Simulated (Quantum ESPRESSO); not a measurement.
Electronic-structure run, with input and output: PbS (part 3 of 3)

PbS (4 atoms in the cell); Kohn-Sham DFT of a periodic cell, r2SCAN, SG15 PBE 1.2, no spin polarisation (Quantum ESPRESSO 7.5); cutoff 761.92 eV, 6×6×5 k-mesh, fermi-dirac of 0.05 eV. The structure derives from a Materials Project entry.

Geometry of the input (Å; fractional positions):
```
2.0800  -5.9913  0.0000
2.0800  5.9913  0.0000
0.0000  0.0000  4.2793
Pb 0.1306  0.8694  0.2500
Pb 0.8694  0.1306  0.7500
S  0.3548  0.6452  0.2500
S  0.6452  0.3548  0.7500
```

What the program printed, continued
```
    -8.2347  -8.1727  -8.1293  -8.1017  -8.0935  -8.0707  -8.0685  -8.0594
    -8.0533  -8.0166  -4.7250  -3.8203  -0.2418   0.4271   4.4887   5.0080
     5.7334   6.6777   6.7932   7.4290  10.4673  11.1212  11.3895  12.9244
    13.2261  13.8178  15.8584  17.2471

          k = 0.5088-0.0589 0.0000 (  5071 PWs)   bands (ev):

    -8.1736  -8.1678  -8.1295  -8.1074  -8.0927  -8.0810  -8.0776  -8.0641
    -8.0395  -8.0155  -4.3925  -4.2387  -0.7267   0.0679   5.3463   6.5744
     6.6353   6.8344   7.4470   7.5775   9.7893  10.0222  10.3554  11.1037
    11.3673  13.9929  16.6578  17.3847

          k = 0.5088-0.0589 0.1979 (  5092 PWs)   bands (ev):

    -8.2116  -8.2059  -8.1307  -8.1043  -8.0911  -8.0811  -8.0623  -8.0531
    -8.0391  -8.0211  -4.2233  -4.0950  -0.4745   0.2443   4.9725   5.1515
     5.8382   6.3516   6.5880   6.9292  10.2386  11.1342  11.8358  12.4534
    13.0915  13.7576  15.4769  16.3313

          k = 0.5088-0.0589 0.3957 (  5093 PWs)   bands (ev):

    -8.2719  -8.2691  -8.1258  -8.1047  -8.0871  -8.0776  -8.0441  -8.0433
    -8.0296  -8.0232  -3.9167  -3.8645   0.1500   0.5112   3.7291   3.8222
     5.0440   5.2526   6.1766   6.5087  11.1815  12.2576  13.4828  13.6541
    14.5562  14.6058  14.9749  15.5042

          k = 0.5088-0.0589-0.3957 (  5093 PWs)   bands (ev):

    -8.2719  -8.2691  -8.1258  -8.1047  -8.0871  -8.0776  -8.0441  -8.0433
    -8.0296  -8.0232  -3.9167  -3.8645   0.1500   0.5112   3.7291   3.8222
     5.0440   5.2526   6.1766   6.5087  11.1815  12.2576  13.4828  13.6541
    14.5562  14.6058  14.9749  15.5042

          k = 0.5088-0.0589-0.1979 (  5092 PWs)   bands (ev):

    -8.2116  -8.2059  -8.1307  -8.1043  -8.0911  -8.0811  -8.0623  -8.0531
    -8.0391  -8.0211  -4.2233  -4.0950  -0.4745   0.2443   4.9725   5.1515
     5.8382   6.3516   6.5880   6.9292  10.2386  11.1342  11.8358  12.4534
    13.0915  13.7576  15.4769  16.3313

          k = 0.6784 0.0000 0.0000 (  5098 PWs)   bands (ev):

    -8.2165  -8.1390  -8.1202  -8.0998  -8.0925  -8.0816  -8.0779  -8.0682
    -8.0356  -8.0262  -4.7927  -4.0549  -0.8554   0.7342   5.7854   6.1585
     6.3240   6.6938   7.0757   7.4911   9.7570  10.3756  10.6051  11.4592
    12.4364  13.9750  15.9623  17.2156

          k = 0.6784 0.0000 0.1979 (  5089 PWs)   bands (ev):

    -8.2315  -8.1705  -8.1247  -8.0997  -8.0864  -8.0838  -8.0739  -8.0475
    -8.0402  -8.0345  -4.5912  -3.9559  -0.6783   0.6804   4.4977   5.7059
     6.3318   6.4787   6.5083   7.5729   9.5299  11.1715  11.3307  12.2272
    13.6581  13.7571  15.5631  16.3698

          k = 0.6784 0.0000 0.3957 (  5087 PWs)   bands (ev):

    -8.2549  -8.2353  -8.1248  -8.1078  -8.0855  -8.0690  -8.0511  -8.0484
    -8.0342  -8.0338  -4.1493  -3.8754  -0.2371   0.3232   3.8522   4.6185
     5.4192   6.3142   6.5708   6.6686  10.2632  11.5472  12.9800  13.3625
    14.1559  14.4376  14.8621  15.0058

          k = 0.6784 0.0000-0.3957 (  5087 PWs)   bands (ev):

    -8.2549  -8.2353  -8.1248  -8.1078  -8.0855  -8.0690  -8.0511  -8.0484
    -8.0342  -8.0338  -4.1493  -3.8754  -0.2371   0.3232   3.8522   4.6185
     5.4192   6.3142   6.5708   6.6686  10.2632  11.5472  12.9800  13.3625
    14.1559  14.4376  14.8621  15.0058

          k = 0.6784 0.0000-0.1979 (  5089 PWs)   bands (ev):

    -8.2315  -8.1705  -8.1247  -8.0997  -8.0864  -8.0838  -8.0739  -8.0475
    -8.0402  -8.0345  -4.5912  -3.9559  -0.6783   0.6804   4.4977   5.7059
     6.3318   6.4787   6.5083   7.5729   9.5299  11.1715  11.3307  12.2272
    13.6581  13.7571  15.5631  16.3699

          k =-0.1696-0.2944 0.0000 (  5122 PWs)   bands (ev):

    -8.2671  -8.1270  -8.1084  -8.1005  -8.0886  -8.0828  -8.0822  -8.0651
    -8.0342  -8.0276  -5.2421  -4.0576  -0.3124   1.5106   5.4518   5.5053
     5.8322   6.3030   6.8807   7.3792   9.6106  11.9137  12.1703  12.8601
    13.6358  13.9717  14.6739  16.5612

          k =-0.1696-0.2944 0.1979 (  5092 PWs)   bands (ev):

    -8.2531  -8.1381  -8.1099  -8.0997  -8.0856  -8.0836  -8.0752  -8.0640
    -8.0454  -8.0294  -5.0278  -3.9892  -0.4714   1.0055   4.6935   5.8770
     6.0036   6.6683   7.3827   7.4446   9.8049  10.6073  11.8127  12.3659
    13.6383  13.9793  15.7970  16.4380

          k =-0.1696-0.2944 0.3957 (  5086 PWs)   bands (ev):

    -8.2232  -8.1832  -8.1185  -8.1055  -8.0793  -8.0708  -8.0625  -8.0555
    -8.0463  -8.0382  -4.4949  -4.0293  -0.5952  -0.0032   4.9616   5.9642
     6.3255   6.7408   6.9283   7.5671   9.7993  10.5162  11.6903  12.0357
    12.9501  13.3617  15.7156  16.4011

          k =-0.1696-0.2944-0.3957 (  5086 PWs)   bands (ev):

    -8.2232  -8.1832  -8.1185  -8.1055  -8.0793  -8.0708  -8.0625  -8.0555
    -8.0463  -8.0382  -4.4949  -4.0293  -0.5952  -0.0032   4.9616   5.9642
     6.3255   6.7408   6.9283   7.5671   9.7993  10.5162  11.6903  12.0357
    12.9501  13.3617  15.7156  16.4011

          k =-0.1696-0.2944-0.1979 (  5092 PWs)   bands (ev):

    -8.2531  -8.1381  -8.1099  -8.0997  -8.0856  -8.0836  -8.0752  -8.0640
    -8.0454  -8.0294  -5.0278  -3.9892  -0.4714   1.0055   4.6935   5.8770
     6.0036   6.6683   7.3827   7.4446   9.8049  10.6073  11.8127  12.3659
    13.6383  13.9793  15.7970  16.4380

          k =-0.0000-0.2355 0.0000 (  5101 PWs)   bands (ev):

    -8.2911  -8.1350  -8.1040  -8.1007  -8.0983  -8.0834  -8.0803  -8.0542
    -8.0298  -8.0235  -5.4522  -4.0282   0.0949   1.8769   5.1654   5.1960
     5.2935   6.1889   6.5540   7.4805  10.2620  12.8246  13.0132  13.4494
    13.9688  14.4500  14.7915  15.6578

          k =-0.0000-0.2355 0.1979 (  5107 PWs)   bands (ev):

    -8.2647  -8.1379  -8.1110  -8.0939  -8.0919  -8.0783  -8.0761  -8.0627
    -8.0396  -8.0260  -5.2356  -3.9835  -0.3065   1.1160   5.2434   5.6147
     5.8372   6.7632   6.8812   7.3846  10.3839  11.0978  12.3672  12.9307
    13.3759  13.7065  15.0189  16.2768

          k =-0.0000-0.2355 0.3957 (  5083 PWs)   bands (ev):

    -8.2120  -8.1683  -8.1050  -8.0977  -8.0889  -8.0816  -8.0569  -8.0530
    -8.0528  -8.0367  -4.6685  -4.1058  -0.6794  -0.0893   5.8490   6.4126
     6.5034   6.9872   7.1440   7.8863   9.6801  10.6633  11.1975  11.6355
    11.7418  12.4553  17.1280  17.4633

          k =-0.0000-0.2355-0.3957 (  5083 PWs)   bands (ev):

    -8.2120  -8.1683  -8.1050  -8.0977  -8.0889  -8.0816  -8.0569  -8.0530
    -8.0528  -8.0367  -4.6685  -4.1058  -0.6794  -0.0893   5.8490   6.4126
     6.5034   6.9872   7.1440   7.8863   9.6801  10.6633  11.1975  11.6355
    11.7418  12.4553  17.1280  17.4633

          k =-0.0000-0.2355-0.1979 (  5107 PWs)   bands (ev):

    -8.2647  -8.1379  -8.1110  -8.0939  -8.0919  -8.0783  -8.0761  -8.0627
    -8.0396  -8.0260  -5.2356  -3.9835  -0.3065   1.1160   5.2434   5.6147
     5.8372   6.7632   6.8812   7.3846  10.3839  11.0978  12.3672  12.9307
    13.3759  13.7065  15.0189  16.2768

          k = 0.1696-0.1766 0.0000 (  5108 PWs)   bands (ev):

    -8.2721  -8.1331  -8.1132  -8.0966  -8.0932  -8.0880  -8.0783  -8.0638
    -8.0356  -8.0169  -5.3518  -3.8899  -0.0843   1.3922   4.7459   5.3549
     5.6660   6.4732   6.7787   7.4195  11.0643  11.9713  12.2056  12.7634
    13.7092  13.8485  14.8211  16.2714

          k = 0.1696-0.1766 0.1979 (  5095 PWs)   bands (ev):

    -8.2550  -8.1428  -8.1162  -8.1031  -8.0898  -8.0807  -8.0719  -8.0657
    -8.0435  -8.0225  -5.1264  -3.8582  -0.2629   0.9723   4.7087   4.9846
     5.8488   6.7391   7.3927   7.4279  10.6002  11.2635  11.5338  12.7134
    13.2600  13.9118  15.9864  16.6983

          k = 0.1696-0.1766 0.3957 (  5084 PWs)   bands (ev):

    -8.2216  -8.1825  -8.1228  -8.1116  -8.0832  -8.0725  -8.0586  -8.0545
    -8.0495  -8.0335  -4.5538  -3.9999  -0.4200   0.1001   5.0025   5.5734
     5.9106   6.4798   6.8352   7.4438  10.5515  10.9007  11.8828  12.2399
    12.5221  13.3632  16.5820  17.3305

          k = 0.1696-0.1766-0.3957 (  5084 PWs)   bands (ev):

    -8.2216  -8.1825  -8.1228  -8.1116  -8.0832  -8.0725  -8.0586  -8.0545
    -8.0495  -8.0335  -4.5538  -3.9999  -0.4200   0.1001   5.0025   5.5734
     5.9106   6.4798   6.8352   7.4438  10.5515  10.9007  11.8828  12.2399
    12.5221  13.3632  16.5820  17.3305

          k = 0.1696-0.1766-0.1979 (  5095 PWs)   bands (ev):

    -8.2550  -8.1428  -8.1162  -8.1031  -8.0898  -8.0807  -8.0719  -8.0657
    -8.0435  -8.0225  -5.1264  -3.8582  -0.2629   0.9723   4.7087   4.9846
     5.8488   6.7391   7.3927   7.4279  10.6002  11.2635  11.5338  12.7134
    13.2600  13.9118  15.9864  16.6982

          k =-0.5088 0.1766 0.0000 (  5086 PWs)   bands (ev):

    -8.1731  -8.1685  -8.1243  -8.1162  -8.0939  -8.0805  -8.0768  -8.0507
    -8.0485  -8.0161  -4.3903  -4.2418  -0.6980   0.0271   5.8485   5.9238
     6.6458   6.8217   7.4797   7.5761  10.0146  10.0612  10.3839  11.1257
    11.3302  13.6562  16.6239  17.8241

          k =-0.5088 0.1766 0.1979 (  5078 PWs)   bands (ev):

    -8.2142  -8.2030  -8.1335  -8.0996  -8.0890  -8.0728  -8.0709  -8.0616
    -8.0386  -8.0169  -4.2213  -4.0976  -0.4503   0.2100   5.0423   5.2492
     5.8600   6.1272   6.5298   6.9326  10.8391  11.1192  11.3928  12.3244
    13.1154  13.5194  15.8688  16.6322

          k =-0.5088 0.1766 0.3957 (  5108 PWs)   bands (ev):

    -8.2727  -8.2672  -8.1320  -8.1111  -8.0740  -8.0713  -8.0501  -8.0438
    -8.0313  -8.0229  -3.9158  -3.8655   0.1591   0.4970   3.7542   3.8957
     4.9897   5.0395   6.4122   6.4793  11.3017  12.1612  13.1778  13.3044
    14.5662  14.5995  15.6136  16.1244

          k =-0.3392 0.2355 0.0000 (  5096 PWs)   bands (ev):

    -8.2190  -8.1388  -8.1184  -8.1035  -8.0965  -8.0837  -8.0736  -8.0646
    -8.0408  -8.0211  -4.8511  -3.9896  -0.7262   0.6365   5.6427   6.0499
     6.0723   6.7776   7.0548   7.5425  10.3617  10.5170  10.7421  11.3210
    12.3005  13.7881  16.1936  16.9716

          k =-0.3392 0.2355 0.1979 (  5090 PWs)   bands (ev):

    -8.2326  -8.1711  -8.1279  -8.0975  -8.0896  -8.0767  -8.0723  -8.0573
    -8.0476  -8.0226  -4.6421  -3.9043  -0.5556   0.6119   4.5202   5.6386
     5.8400   6.4980   6.6431   7.5335  10.2001  10.9367  11.3763  12.4204
    13.2021  13.8604  15.8483  16.8600

          k =-0.3392 0.2355 0.3957 (  5089 PWs)   bands (ev):

    -8.2553  -8.2353  -8.1294  -8.1118  -8.0762  -8.0666  -8.0526  -8.0498
    -8.0405  -8.0295  -4.1761  -3.8613  -0.1472   0.3363   3.9011   4.6880
     5.2560   5.9188   6.5115   6.7131  10.7724  11.7375  12.5701  13.3919
    13.6516  14.4811  15.4479  15.8500

          k =-0.3392 0.2355-0.3957 (  5089 PWs)   bands (ev):

    -8.2553  -8.2353  -8.1294  -8.1118  -8.0762  -8.0666  -8.0526  -8.0498
    -8.0405  -8.0295  -4.1761  -3.8613  -0.1472   0.3363   3.9011   4.6880
     5.2560   5.9188   6.5115   6.7131  10.7724  11.7375  12.5701  13.3919
    13.6516  14.4811  15.4480  15.8500

          k =-0.3392 0.2355-0.1979 (  5090 PWs)   bands (ev):

    -8.2326  -8.1711  -8.1279  -8.0975  -8.0896  -8.0767  -8.0723  -8.0573
    -8.0476  -8.0226  -4.6421  -3.9043  -0.5556   0.6119   4.5202   5.6386
     5.8400   6.4980   6.6431   7.5335  10.2001  10.9367  11.3763  12.4204
    13.2021  13.8604  15.8483  16.8599

          k =-0.1696 0.2944 0.0000 (  5122 PWs)   bands (ev):

    -8.2671  -8.1270  -8.1084  -8.1005  -8.0886  -8.0828  -8.0822  -8.0651
    -8.0342  -8.0276  -5.2421  -4.0576  -0.3124   1.5106   5.4518   5.5053
     5.8322   6.3030   6.8807   7.3792   9.6106  11.9137  12.1703  12.8601
    13.6358  13.9717  14.6739  16.5612

          k =-0.1696 0.2944 0.1979 (  5092 PWs)   bands (ev):

    -8.2531  -8.1381  -8.1099  -8.0997  -8.0856  -8.0836  -8.0752  -8.0640
    -8.0454  -8.0294  -5.0278  -3.9892  -0.4714   1.0055   4.6935   5.8770
     6.0036   6.6683   7.3827   7.4446   9.8049  10.6073  11.8127  12.3659
    13.6383  13.9793  15.7970  16.4380

          k =-0.1696 0.2944 0.3957 (  5086 PWs)   bands (ev):

    -8.2232  -8.1832  -8.1185  -8.1055  -8.0793  -8.0708  -8.0625  -8.0555
    -8.0463  -8.0382  -4.4949  -4.0293  -0.5952  -0.0032   4.9616   5.9642
     6.3255   6.7408   6.9283   7.5671   9.7993  10.5162  11.6903  12.0357
    12.9501  13.3617  15.7156  16.4010

          k =-0.1696 0.2944-0.3957 (  5086 PWs)   bands (ev):

    -8.2232  -8.1832  -8.1185  -8.1055  -8.0793  -8.0708  -8.0625  -8.0555
    -8.0463  -8.0382  -4.4949  -4.0293  -0.5952  -0.0032   4.9616   5.9642
     6.3255   6.7408   6.9283   7.5671   9.7993  10.5162  11.6903  12.0357
    12.9501  13.3617  15.7156  16.4010

          k =-0.1696 0.2944-0.1979 (  5092 PWs)   bands (ev):

    -8.2531  -8.1381  -8.1099  -8.0997  -8.0856  -8.0836  -8.0752  -8.0640
    -8.0454  -8.0294  -5.0278  -3.9892  -0.4714   1.0055   4.6935   5.8770
     6.0036   6.6683   7.3827   7.4446   9.8049  10.6073  11.8127  12.3659
    13.6383  13.9793  15.7970  16.4380

          k =-1.0177 0.0000 0.0000 (  5104 PWs)   bands (ev):

    -8.2882  -8.1213  -8.1210  -8.0933  -8.0875  -8.0832  -8.0821  -8.0524
    -8.0478  -8.0191  -5.3780  -4.1475  -0.0092   1.9019   5.2325   5.3000
     5.9185   6.0694   6.6220   7.4501   9.2929  12.6653  13.2951  13.4445
    13.6719  14.4055  14.9130  16.0492

          k =-1.0177 0.0000 0.1979 (  5094 PWs)   bands (ev):

    -8.2638  -8.1326  -8.1066  -8.0927  -8.0900  -8.0836  -8.0687  -8.0625
    -8.0524  -8.0245  -5.1687  -4.0784  -0.3995   1.0964   5.5570   5.7142
     6.0291   6.8186   6.9753   7.4103   9.5257  10.7892  12.4798  13.1114
    13.4384  13.6994  15.0688  16.5021

          k =-1.0177 0.0000 0.3957 (  5082 PWs)   bands (ev):

    -8.2143  -8.1693  -8.1005  -8.0937  -8.0854  -8.0816  -8.0584  -8.0528
    -8.0525  -8.0395  -4.6284  -4.1285  -0.7729  -0.1657   6.3696   6.4795
     6.6371   6.9927   7.1927   7.9029   9.4601  10.0407  11.2913  11.6875
    11.8483  12.2733  17.0129  17.3227

     the Fermi energy is     8.6401 ev

!    total energy              =    -265.59999356 Ry
     estimated scf accuracy    <          5.7E-09 Ry
     smearing contrib. (-TS)   =      -0.00000000 Ry
     internal energy E=F+TS    =    -265.59999356 Ry

     The total energy is F=E-TS. E is the sum of the following terms:
     one-electron contribution =     -62.87841613 Ry
     hartree contribution      =      52.08055955 Ry
     xc contribution           =     -35.83162271 Ry
     ewald contribution        =    -218.97051427 Ry

     convergence has been achieved in  10 iterations

     Forces acting on atoms (cartesian axes, Ry/au):

     atom    1 type  1   force =    -0.00000095   -0.00593213    0.00000382
     atom    2 type  1   force =     0.00000200    0.00593560   -0.00000854
     atom    3 type  2   force =    -0.00000056    0.00084811    0.00000268
     atom    4 type  2   force =    -0.00000050   -0.00085157    0.00000204

     Total force =     0.008477     Total SCF correction =     0.000277

     Computing stress (Cartesian axis) and pressure

          total   stress  (Ry/bohr**3)                   (kbar)     P=       -9.69
  -0.00006364   0.00000000   0.00000000           -9.36        0.00        0.00
   0.00000000  -0.00006318   0.00000000            0.00       -9.29        0.00
   0.00000000   0.00000000  -0.00007088            0.00        0.00      -10.43

=------------------------------------------------------------------------------=
   JOB DONE.
=------------------------------------------------------------------------------=
```

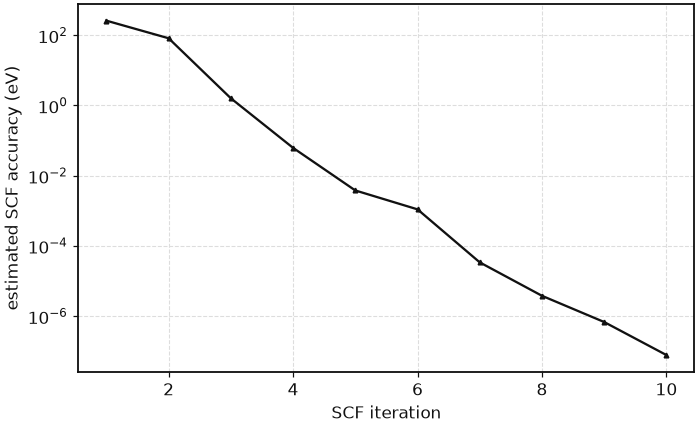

Figure 1. Convergence of the self-consistent field: estimated SCF accuracy against the iteration. The field takes 10 iterations in all.

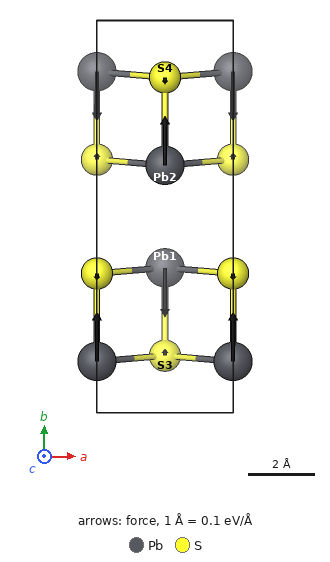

Figure 2. Forces on the atoms as black arrows (ball-and-stick view of the cell 2 times as large as that of the calculation, set on its symmetry axes, along the c axis; atoms are numbered from 1 in the order of the input). The largest act on Pb1, Pb2 (0.15 eV/Å). The geometry is not a stationary point of this energy.

Results in brief

```tsv
quantity	value
outcome	converged
space group (tolerance 0.01 Å)	Cmcm (63)
electrons treated	40
free energy	−3613.6720 eV
Fermi energy	8.640 eV
gap on the k-point mesh	1.39 eV
gap on the band path	1.39 eV
pressure	−0.97 GPa
largest force (length of the vector)	0.153 eV/Å
wall time	11 min (CPU time 44 min)
peak memory	0.52 GiB
```

Further notes kept with the run: potentials made for another functional. Points of doubt noted for this run: potentials made for another functional. Spin–orbit coupling is left out, which matters for Pb.

Hardware: 4 MPI ranks of AMD EPYC 7571. The host was shared with other jobs.
